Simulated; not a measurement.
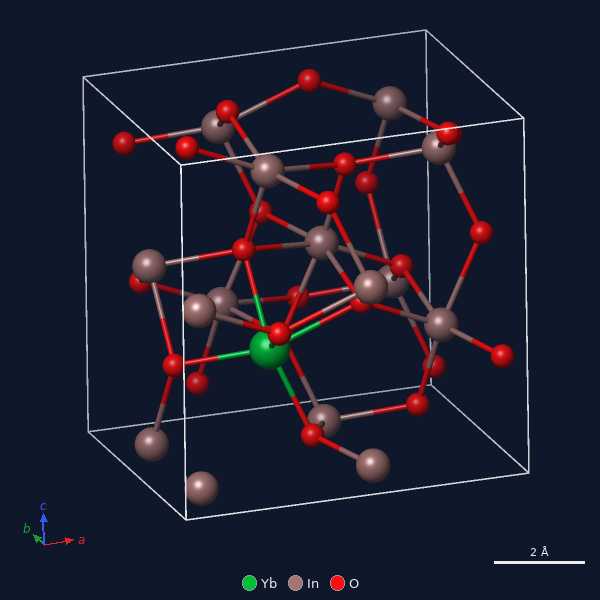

Shown here is a ball-and-stick view of the crystal, taken slightly off an axis. The box is the supercell; atoms on or close to its faces, edges and corners are drawn wherever they repeat. The host is In2O3, in a cell of 40 sites, and the cell is neutral.

What kind of defect was put in?

Ytterbium on an indium site (a substitutional impurity). It is bonded to six O at about 2.2 to 2.3 Å.

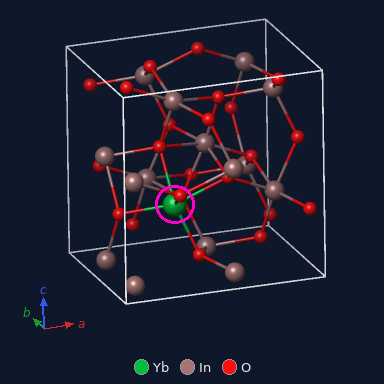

The same cell with a ring at the defect's site.

The atoms were relaxed in the host's cell with DFT PBE+U, scalar-relativistic, plane waves, PAW.

Timing: the PBE+U relaxation behind this (40 atoms in its input) took 96 s (wall time) on 8 threads of Arm Neoverse V1, with a peak memory of 2.5 GiB. The machine was shared, so the time is rough. The program was a development build.
